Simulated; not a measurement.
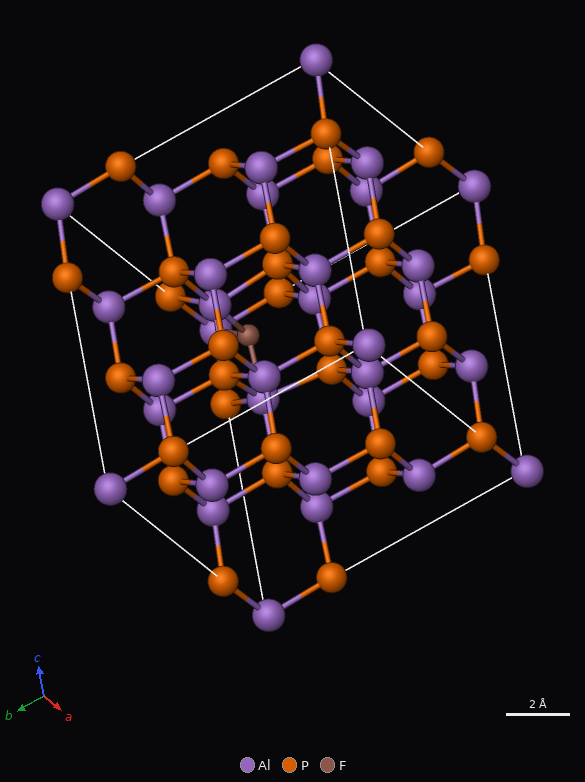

The starting structure (ball-and-stick view of the cell of the calculation, seen at an oblique angle). An atom can appear more than once, as a periodic image.

Nudged elastic band, with input and output: Al₁₆P₁₆F (charge −1) (part 1 of 3)

- system: Al₁₆P₁₆F (defect cell, 33 atoms in the cell, total charge −1)
- method: DFT PBEsol, scalar-relativistic, plane waves, PAW, no spin polarisation

The structure derives from a Materials Project entry. It belongs to a series of runs on one base structure; here: climbing-image band for the jump of F by 3.70 A.

The program's output
```
Warning: neb: disabling space-group detection — the band's intermediate images generally break the endpoint symmetry, so no spatial operation reduces the k-mesh or symmetrises the density, except that a semilocal band can use its path's symmetry ahead of convergence; time reversal is kept, so that k and −k are solved as one point where they differ and the mesh holds both, and exact exchange and, on two spinor components, a DFT+U term hold to it where the run has them: on two components no moment then forms, and a state that bears one, which a typed moment (crystal.atoms[].spin; refused beside efield: under a hybrid functional) reaches, can lie lower, under hf by electronvolts; crystal.symmetry.detect: false (a key that needs symmetry detection or time reversal refuses this as the deck is read) with time_reversal: false beside it drops time reversal too
Engine: dft, aarch64-unknown-linux-gnu
Pseudopotentials: kind: paw
Pseudopotential: Al, paw, valence charge 3, recommended cutoff 420 eV (normal), Al.paw
Pseudopotential: P, paw, valence charge 5, recommended cutoff 420 eV (normal), P.paw
Pseudopotential: F, paw, valence charge 7, recommended cutoff 420 eV (normal), F.paw
Functional definition: PBEsol
  exchange = pbesol_x
  correlation = pbesol_c
parallel-image band execution: 4 concurrent image workers
NEB image 0
Crystal: 33 atoms, lattice volume = 655.075 Å³
Basis set: ecut = 420 eV, 12839 PW (Γ), exchange–correlation on 128×128×128 points (8 copies of the dense FFT grid, shifted against one another)
Bands: 101, of which v1, the nominal top of the filled ones, is band 68 counted from 1 (67 counted from 0)
Symmetry: 1 space group operations
k-points: 4 of 8 (time reversal used)
Non-local potential: Al, projectors of the file, l = 0: 2, l = 1: 2, l = 2: 1
Non-local potential: P, projectors of the file, l = 0: 2, l = 1: 2, l = 2: 2
Non-local potential: F, projectors of the file, l = 0: 2, l = 1: 2, l = 2: 1
PAW form: soft (Blöchl's): semilocal exchange-correlation on the pseudo side does not see the compensation charge
PAW frozen core: Al, regenerated for the run's functional, and the local potential with it (the file was generated under x = pbe(κ = 0.804, μ = 0.2195149727645171), c = pbe(β = 0.06672455060314922))
PAW frozen core: P, regenerated for the run's functional, and the local potential with it (the file was generated under x = pbe(κ = 0.804, μ = 0.2195149727645171), c = pbe(β = 0.06672455060314922))
PAW frozen core: F, regenerated for the run's functional, and the local potential with it (the file was generated under x = pbe(κ = 0.804, μ = 0.2195149727645171), c = pbe(β = 0.06672455060314922))
PAW one-centre angular grid: Al, 110 points (default); XC on 64 Gauss nodes
PAW one-centre angular grid: P, 110 points (default); XC on 64 Gauss nodes
PAW one-centre angular grid: F, 110 points (default); XC on 64 Gauss nodes
Initial density: superposition of atomic densities (neutral atoms scaled as one to the charged cell's electrons: chi_scale 0, normalization atom), corrected by the library's trained network
Initial wavefunctions: pseudopotential atomic-orbital guess
Functional: x = pbesol(κ = 0.804, μ = 0.12345679012345678), c = pbesol(β = 0.046)
SCF iter   1: F=—  HF=-21046.510340 eV  |F-HF|=—  |Δ(HF+E_count)|=         —  Δρ=1.03e-2  dr2=7.48e-1  ethr=1.77e-3  ⟨swp⟩=9.5  Hψ=2403  notcnv=0  defer=40
preconditioner: auto → Resta (q_TF=auto, 2.099 Å⁻¹)  ε∞=4.9  [insulator: Δε(μ)=2.132 eV  Ē_g=8.459 eV  σ=0.020 eV  W_gap=1.00  n_scr=86 (ndim 8)  ℏωp=16.8 eV  f_vac=0.000  D(μ)=0.00/eV (n_scr^D=0)  ε∞_Penn≈4.9]
SCF iter   2: F=—  HF=-21046.332662 eV  |F-HF|=—  |Δ(HF+E_count)|=   1.78e-1  Δρ=3.96e-3  dr2=9.39e-2  ethr=5.50e-4  ⟨swp⟩=2.2  Hψ=776  notcnv=0  defer=101
SCF iter   3: F=—  HF=-21046.314164 eV  |F-HF|=—  |Δ(HF+E_count)|=   1.85e-2  Δρ=1.37e-3  dr2=2.45e-2  ethr=6.90e-5  ⟨swp⟩=2.8  Hψ=771  notcnv=0  defer=104
SCF iter   4: F=—  HF=-21046.310033 eV  |F-HF|=—  |Δ(HF+E_count)|=   4.13e-3  Δρ=4.15e-4  dr2=1.54e-3  ethr=1.80e-5  ⟨swp⟩=2.2  Hψ=533  notcnv=0  defer=104
SCF iter   5: F=—  HF=-21046.310489 eV  |F-HF|=—  |Δ(HF+E_count)|=   4.55e-4  Δρ=8.72e-5  dr2=4.68e-5  ethr=1.13e-6  ⟨swp⟩=2.0  Hψ=572  notcnv=0  defer=104
SCF iter   6: F=—  HF=-21046.310674 eV  |F-HF|=—  |Δ(HF+E_count)|=   1.86e-4  Δρ=1.47e-5  dr2=4.45e-6  ethr=3.44e-8  ⟨swp⟩=2.0  Hψ=550  notcnv=0  defer=104
SCF iter   7: F=—  HF=-21046.310674 eV  |F-HF|=—  |Δ(HF+E_count)|=   5.08e-8  Δρ=5.66e-6  dr2=1.51e-7  ethr=3.28e-9  ⟨swp⟩=2.0  Hψ=504  notcnv=0  defer=104
SCF iter   8: F=-21046.310674 eV  HF=-21046.310674 eV  |F-HF|=1.40e-9  |Δ(HF+E_count)|=   3.00e-8  Δρ=9.28e-7  dr2=8.15e-9  ethr=7.35e-11  ⟨swp⟩=5.0  Hψ=1201  notcnv=0
SCF 1 converged in 8 iterations: F = -21046.310674 eV  dr2 = 8.15e-9
  greatest PAW one-centre occupation: 0.933 electrons in one spin orbital (limit 2), on the F atom at site 32 (counted from 0), in its partial waves of l = 0
NSCF: frozen V_eff on 4 k-points
NEB image 6
SCF iter   1: F=—  HF=-21046.510366 eV  |F-HF|=—  |Δ(HF+E_count)|=         —  Δρ=1.03e-2  dr2=7.48e-1  ethr=1.77e-3  ⟨swp⟩=9.5  Hψ=2424  notcnv=0  defer=48
SCF iter   2: F=—  HF=-21046.332679 eV  |F-HF|=—  |Δ(HF+E_count)|=   1.78e-1  Δρ=3.96e-3  dr2=9.40e-2  ethr=5.50e-4  ⟨swp⟩=2.2  Hψ=772  notcnv=0  defer=101
SCF iter   3: F=—  HF=-21046.314166 eV  |F-HF|=—  |Δ(HF+E_count)|=   1.85e-2  Δρ=1.37e-3  dr2=2.45e-2  ethr=6.91e-5  ⟨swp⟩=3.0  Hψ=772  notcnv=0  defer=104
SCF iter   4: F=—  HF=-21046.310048 eV  |F-HF|=—  |Δ(HF+E_count)|=   4.12e-3  Δρ=4.15e-4  dr2=1.54e-3  ethr=1.80e-5  ⟨swp⟩=2.0  Hψ=532  notcnv=0  defer=104
SCF iter   5: F=—  HF=-21046.310509 eV  |F-HF|=—  |Δ(HF+E_count)|=   4.61e-4  Δρ=8.71e-5  dr2=4.67e-5  ethr=1.13e-6  ⟨swp⟩=2.0  Hψ=572  notcnv=0  defer=104
SCF iter   6: F=—  HF=-21046.310674 eV  |F-HF|=—  |Δ(HF+E_count)|=   1.65e-4  Δρ=1.46e-5  dr2=4.44e-6  ethr=3.43e-8  ⟨swp⟩=2.0  Hψ=549  notcnv=0  defer=104
SCF iter   7: F=—  HF=-21046.310674 eV  |F-HF|=—  |Δ(HF+E_count)|=   4.44e-8  Δρ=5.67e-6  dr2=1.51e-7  ethr=3.26e-9  ⟨swp⟩=2.0  Hψ=504  notcnv=0  defer=104
SCF iter   8: F=-21046.310674 eV  HF=-21046.310674 eV  |F-HF|=1.59e-9  |Δ(HF+E_count)|=   2.95e-8  Δρ=9.35e-7  dr2=8.38e-9  ethr=7.35e-11  ⟨swp⟩=5.0  Hψ=1203  notcnv=0
SCF 2 converged in 8 iterations: F = -21046.310674 eV  dr2 = 8.38e-9
[... from here on the iterations of each SCF are left out, up to the last one ...]
NSCF: frozen V_eff on 4 k-points
NEB end point (image 0): max|allowed force component| = 7.597e-3 eV/Å (the criterion of neb.relax_end_points is 1.000e-2)
NEB end point (image 6): max|allowed force component| = 7.596e-3 eV/Å (the criterion of neb.relax_end_points is 1.000e-2)
NEB image 1
preconditioner: auto → Resta (q_TF=auto, 2.099 Å⁻¹)  ε∞=4.9  [insulator: Δε(μ)=1.783 eV  Ē_g=8.465 eV  σ=0.020 eV  W_gap=1.00  n_scr=86 (ndim 8)  ℏωp=16.8 eV  f_vac=0.000  D(μ)=0.00/eV (n_scr^D=0)  ε∞_Penn≈4.9]
SCF 3 converged in 8 iterations: F = -21045.402002 eV  dr2 = 1.09e-8
NEB image 2
preconditioner: auto → Resta (q_TF=auto, 2.099 Å⁻¹)  ε∞=4.9  [insulator: Δε(μ)=0.966 eV  Ē_g=8.487 eV  σ=0.020 eV  W_gap=1.00  n_scr=86 (ndim 8)  ℏωp=16.8 eV  f_vac=0.000  D(μ)=0.00/eV (n_scr^D=0)  ε∞_Penn≈4.9]
SCF 4 converged in 8 iterations: F = -21042.046695 eV  dr2 = 1.52e-8
NEB image 3
preconditioner: auto → Resta (q_TF=auto, 2.099 Å⁻¹)  ε∞=4.9  [insulator: Δε(μ)=0.703 eV  Ē_g=8.512 eV  σ=0.020 eV  W_gap=1.00  n_scr=86 (ndim 8)  ℏωp=16.8 eV  f_vac=0.000  D(μ)=0.00/eV (n_scr^D=0)  ε∞_Penn≈4.9]
SCF 5 converged in 8 iterations: F = -21039.020489 eV  dr2 = 2.00e-8
NEB image 4
SCF 6 converged in 8 iterations: F = -21042.046695 eV  dr2 = 1.74e-8
NEB image 5
preconditioner: auto → Resta (q_TF=auto, 2.099 Å⁻¹)  ε∞=4.9  [insulator: Δε(μ)=1.782 eV  Ē_g=8.465 eV  σ=0.020 eV  W_gap=1.00  n_scr=86 (ndim 8)  ℏωp=16.8 eV  f_vac=0.000  D(μ)=0.00/eV (n_scr^D=0)  ε∞_Penn≈4.9]
SCF 7 converged in 8 iterations: F = -21045.402002 eV  dr2 = 1.34e-8
NEB iter   1: max|band force component| = 2.846e1 eV/Å  barrier→ = 7.2902 eV  barrier← = 7.2902 eV  Δτ_max = 0.1562 Å  (56 SCF iters)
NEB image 1
Initial density: handed on by an earlier stage of this run
Initial wavefunctions: those handed on with the density
preconditioner: auto → Resta (q_TF=auto, 2.099 Å⁻¹)  ε∞=4.9  [insulator: Δε(μ)=2.148 eV  Ē_g=8.530 eV  σ=0.020 eV  W_gap=1.00  n_scr=86 (ndim 8)  ℏωp=16.8 eV  f_vac=0.000  D(μ)=0.00/eV (n_scr^D=0)  ε∞_Penn≈4.9]
SCF 8 converged in 8 iterations: F = -21045.878610 eV  dr2 = 9.08e-9
NEB image 2
preconditioner: auto → Resta (q_TF=auto, 2.099 Å⁻¹)  ε∞=4.9  [insulator: Δε(μ)=1.577 eV  Ē_g=8.536 eV  σ=0.020 eV  W_gap=1.00  n_scr=86 (ndim 8)  ℏωp=16.8 eV  f_vac=0.000  D(μ)=0.00/eV (n_scr^D=0)  ε∞_Penn≈4.9]
SCF 9 converged in 8 iterations: F = -21044.105498 eV  dr2 = 1.38e-8
NEB image 3
preconditioner: auto → Resta (q_TF=auto, 2.099 Å⁻¹)  ε∞=4.9  [insulator: Δε(μ)=1.224 eV  Ē_g=8.540 eV  σ=0.020 eV  W_gap=1.00  n_scr=86 (ndim 8)  ℏωp=16.8 eV  f_vac=0.000  D(μ)=0.00/eV (n_scr^D=0)  ε∞_Penn≈4.9]
SCF 10 converged in 8 iterations: F = -21042.915107 eV  dr2 = 2.67e-8
NEB image 4
SCF 11 converged in 8 iterations: F = -21044.105498 eV  dr2 = 1.40e-8
NEB image 5
SCF 12 converged in 8 iterations: F = -21045.878610 eV  dr2 = 9.05e-9
NEB iter   2: max|band force component| = 1.206e1 eV/Å  barrier→ = 3.3956 eV  barrier← = 3.3956 eV  Δτ_max = 0.1901 Å  (40 SCF iters)
[... from here on the SCF iterations and repeated set-up lines of each step are left out, up to the last step ...]
NEB image 1
SCF 13 converged in 7 iterations: F = -21045.914729 eV  dr2 = 2.65e-8
NEB image 2
SCF 14 converged in 8 iterations: F = -21044.813165 eV  dr2 = 1.25e-8
NEB image 3
SCF 15 converged in 8 iterations: F = -21044.171071 eV  dr2 = 1.64e-8
NEB image 4
SCF 16 converged in 8 iterations: F = -21044.813165 eV  dr2 = 1.25e-8
NEB image 5
SCF 17 converged in 7 iterations: F = -21045.914729 eV  dr2 = 2.64e-8
NEB iter   3: max|band force component| = 5.966e0 eV/Å  barrier→ = 2.1396 eV  barrier← = 2.1396 eV  Δτ_max = 0.1964 Å  (38 SCF iters)
NEB image 1
SCF 18 converged in 7 iterations: F = -21045.945531 eV  dr2 = 5.61e-8
NEB image 2
SCF 19 converged in 8 iterations: F = -21045.064557 eV  dr2 = 7.24e-9
NEB image 3
SCF 20 converged in 8 iterations: F = -21044.674589 eV  dr2 = 1.79e-8
NEB image 4
SCF 21 converged in 8 iterations: F = -21045.064557 eV  dr2 = 7.19e-9
NEB image 5
SCF 22 converged in 7 iterations: F = -21045.945531 eV  dr2 = 5.75e-8
NEB iter   4: max|band force component| = 2.577e0 eV/Å  barrier→ = 1.6361 eV  barrier← = 1.6361 eV  Δτ_max = 0.1035 Å  (38 SCF iters)
NEB image 1
SCF 23 converged in 7 iterations: F = -21045.965793 eV  dr2 = 5.10e-8
NEB image 2
SCF 24 converged in 7 iterations: F = -21045.151318 eV  dr2 = 8.57e-8
NEB image 3
SCF 25 converged in 8 iterations: F = -21044.828209 eV  dr2 = 1.08e-8
NEB image 4
SCF 26 converged in 7 iterations: F = -21045.151318 eV  dr2 = 8.54e-8
NEB image 5
SCF 27 converged in 7 iterations: F = -21045.965793 eV  dr2 = 5.11e-8
NEB iter   5: max|band force component| = 1.219e0 eV/Å  barrier→ = 1.4825 eV  barrier← = 1.4825 eV  Δτ_max = 0.0436 Å  (36 SCF iters)
NEB image 1
SCF 28 converged in 6 iterations: F = -21045.966834 eV  dr2 = 7.84e-8
NEB image 2
SCF 29 converged in 7 iterations: F = -21045.168781 eV  dr2 = 1.10e-8
NEB image 3
SCF 30 converged in 7 iterations: F = -21044.866377 eV  dr2 = 1.61e-8
NEB image 4
SCF 31 converged in 7 iterations: F = -21045.168781 eV  dr2 = 1.10e-8
NEB image 5
SCF 32 converged in 6 iterations: F = -21045.966834 eV  dr2 = 8.11e-8
NEB iter   6: max|band force component| = 6.449e-1 eV/Å  barrier→ = 1.4443 eV  barrier← = 1.4443 eV  Δτ_max = 0.0600 Å  (33 SCF iters)
NEB image 1
SCF 33 converged in 6 iterations: F = -21045.972697 eV  dr2 = 2.23e-8
NEB image 2
SCF 34 converged in 6 iterations: F = -21045.177636 eV  dr2 = 2.65e-8
NEB image 3
SCF 35 converged in 7 iterations: F = -21044.847563 eV  dr2 = 9.11e-9
NEB image 4
SCF 36 converged in 6 iterations: F = -21045.177635 eV  dr2 = 2.68e-8
NEB image 5
SCF 37 converged in 6 iterations: F = -21045.972696 eV  dr2 = 2.23e-8
NEB iter   7: max|band force component| = 3.887e-1 eV/Å  barrier→ = 1.4631 eV  barrier← = 1.4631 eV  CI = image 3  Δτ_max = 0.0437 Å  (31 SCF iters)
NEB image 1
SCF 38 converged in 6 iterations: F = -21045.968339 eV  dr2 = 5.69e-9
NEB image 2
SCF 39 converged in 7 iterations: F = -21045.178954 eV  dr2 = 3.70e-9
NEB image 3
SCF 40 converged in 7 iterations: F = -21044.880828 eV  dr2 = 1.40e-8
NEB image 4
SCF 41 converged in 7 iterations: F = -21045.178955 eV  dr2 = 4.14e-9
NEB image 5
SCF 42 converged in 6 iterations: F = -21045.968340 eV  dr2 = 5.73e-9
NEB iter   8: max|band force component| = 1.517e-1 eV/Å  barrier→ = 1.4298 eV  barrier← = 1.4298 eV  CI = image 3  Δτ_max = 0.0226 Å  (33 SCF iters)
NEB image 1
SCF 43 converged in 5 iterations: F = -21045.965448 eV  dr2 = 3.07e-8
NEB image 2
SCF 44 converged in 6 iterations: F = -21045.176247 eV  dr2 = 2.06e-8
NEB image 3
SCF 45 converged in 7 iterations: F = -21044.881778 eV  dr2 = 4.38e-9
NEB image 4
SCF 46 converged in 6 iterations: F = -21045.176248 eV  dr2 = 4.00e-8
NEB image 5
SCF 47 converged in 5 iterations: F = -21045.965449 eV  dr2 = 3.10e-8
NEB iter   9: max|band force component| = 1.274e-1 eV/Å  barrier→ = 1.4289 eV  barrier← = 1.4289 eV  CI = image 3  Δτ_max = 0.0308 Å  (29 SCF iters)
NEB image 1
SCF 48 converged in 6 iterations: F = -21045.967535 eV  dr2 = 8.79e-9
NEB image 2
SCF 49 converged in 6 iterations: F = -21045.176462 eV  dr2 = 7.56e-8
NEB image 3
SCF 50 converged in 7 iterations: F = -21044.880444 eV  dr2 = 1.08e-8
NEB image 4
SCF 51 converged in 6 iterations: F = -21045.176464 eV  dr2 = 7.54e-8
NEB image 5
SCF 52 converged in 6 iterations: F = -21045.967535 eV  dr2 = 8.43e-9
NEB iter  10: max|band force component| = 1.329e-1 eV/Å  barrier→ = 1.4302 eV  barrier← = 1.4302 eV  CI = image 3  Δτ_max = 0.0136 Å  (31 SCF iters)
NEB image 1
SCF 53 converged in 5 iterations: F = -21045.966668 eV  dr2 = 2.46e-8
NEB image 2
preconditioner: auto → Resta (q_TF=auto, 2.099 Å⁻¹)  ε∞=4.9  [insulator: Δε(μ)=1.944 eV  Ē_g=8.495 eV  σ=0.020 eV  W_gap=1.00  n_scr=86 (ndim 8)  ℏωp=16.8 eV  f_vac=0.000  D(μ)=0.00/eV (n_scr^D=0)  ε∞_Penn≈4.9]
SCF 54 converged in 6 iterations: F = -21045.177650 eV  dr2 = 2.09e-8
NEB image 3
preconditioner: auto → Resta (q_TF=auto, 2.099 Å⁻¹)  ε∞=4.9  [insulator: Δε(μ)=1.849 eV  Ē_g=8.455 eV  σ=0.020 eV  W_gap=1.00  n_scr=86 (ndim 8)  ℏωp=16.8 eV  f_vac=0.000  D(μ)=0.00/eV (n_scr^D=0)  ε∞_Penn≈4.9]
SCF 55 converged in 6 iterations: F = -21044.883125 eV  dr2 = 5.16e-8
NEB image 4
SCF 56 converged in 6 iterations: F = -21045.177652 eV  dr2 = 2.08e-8
NEB image 5
iter 1 solved again at ethr=1.05e-7 eV; its pass at ethr=3.10e-3 eV (dr2=1.43e-4 eV) is discarded
SCF iter   1: F=—  HF=-21045.966556 eV  |F-HF|=—  |Δ(HF+E_count)|=         —  Δρ=1.45e-4  dr2=1.50e-4  ethr=1.05e-7  ⟨swp⟩=3.0  Hψ=1332  notcnv=0
SCF iter   2: F=—  HF=-21045.966512 eV  |F-HF|=—  |Δ(HF+E_count)|=   4.47e-5  Δρ=6.71e-5  dr2=2.97e-5  ethr=1.05e-7  ⟨swp⟩=2.0  Hψ=565  notcnv=0
SCF iter   3: F=—  HF=-21045.966669 eV  |F-HF|=—  |Δ(HF+E_count)|=   1.58e-4  Δρ=2.28e-5  dr2=2.56e-6  ethr=2.19e-8  ⟨swp⟩=2.0  Hψ=709  notcnv=0
SCF iter   4: F=—  HF=-21045.966669 eV  |F-HF|=—  |Δ(HF+E_count)|=   5.71e-7  Δρ=9.23e-6  dr2=3.48e-7  ethr=1.88e-9  ⟨swp⟩=2.0  Hψ=676  notcnv=0
SCF iter   5: F=-21045.966669 eV  HF=-21045.966669 eV  |F-HF|=3.47e-9  |Δ(HF+E_count)|=   5.53e-8  Δρ=1.91e-6  dr2=2.79e-8  ethr=7.35e-11  ⟨swp⟩=5.0  Hψ=1218  notcnv=0
SCF 57 converged in 5 iterations: F = -21045.966669 eV  dr2 = 2.79e-8
NEB image 1
NSCF: frozen V_eff on 4 k-points
NEB image 2
NSCF: frozen V_eff on 4 k-points
NEB image 4
NSCF: frozen V_eff on 4 k-points
NEB image 5
NSCF: frozen V_eff on 4 k-points
NEB image 3
NSCF: frozen V_eff on 4 k-points
the band table was solved once a step of the walk had ended and its energy, with any forces and stress, was formed, with the checks that follow a solve (2067 applications of the Hamiltonian). They found nothing against the state; the energy, forces and stress were not computed again (output.eigenvalues in the input reference)
NEB iter  11: max|band force component| = 1.108e-2 eV/Å  barrier→ = 1.4275 eV  barrier← = 1.4275 eV  CI = image 3  Δτ_max = 0.0000 Å  (28 SCF iters)
```

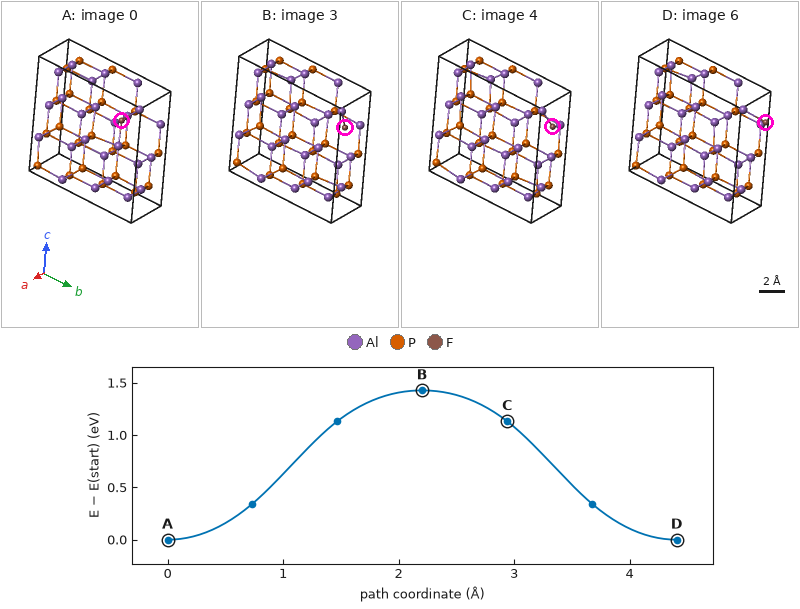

Images of the last band (counted from 0; ball-and-stick, simulation cell, seen slightly off an axis), with the moving atom and its periodic copies ringed, above the energy along the path; the line is a cubic interpolation that uses the forces. The highest image is number 3, 1.428 eV above the start and 1.428 eV above the end (the climbing image); start and end have the same energy. The path is 4.41 Å long, and F33 moves most (3.70 Å). The band converged in 11 iterations.

```
SCF converged after 6 iterations
Free energy (F): -21044.883125 eV
Harris-Foulkes:  -21044.883125 eV  (|F-HF|=3.70e-9)
Internal energy: -21044.883125 eV  (E = F + TS)
E sigma→0 (E₀):  -21044.883125 eV
Fermi energy:    5.975286 eV
--- Per-component energies (eV) ---
  E_band       = 47.053896
  E_kinetic    = 1719.112931
  E_local      = -2267.477767  (includes V_loc(G=0)·N_el)
  E_nonlocal   = 794.318086
  E_hartree    = 802.306642
  E_xc         = -1696.809702
  E_vxc        = -1554.072348  (∫ρ·V_xc dr)
  E_paw        = -16339.536950  (= ΣΔE_a)
  E_vpaw       = -249.445227  (= ΣTr[D̂ρ^β])
  E_aug_tail   = 0.002043  (compensation charges beyond the density's cutoff)
  E_ewald      = -4057.884612
  E_core_change = 1.086204  (= ΣΔE_core)
  E_smearing   = -0.000000  (= −TS)
  E_closure    = 0.000000  (closes the sum)
  E_deformation_potential = -12.173803  (in the stress; not in F)
  Σ components = -21044.883125   (vs F -21044.883125, Δ=0.00e0)
```

Timing: a run of the PBEsol path search behind this (33 atoms in its input) needed 3.1 min of wall time on 4 threads of AMD EPYC 9R45 (Zen 5), with a peak memory of 2.9 GiB. Launch command: `dft run input.yaml --threads 4 --pin off --max-ram 8192MiB --backend cpu --events-out ev --progress --plain --runs-dir out`. The host was shared with other jobs. The program was a development build.
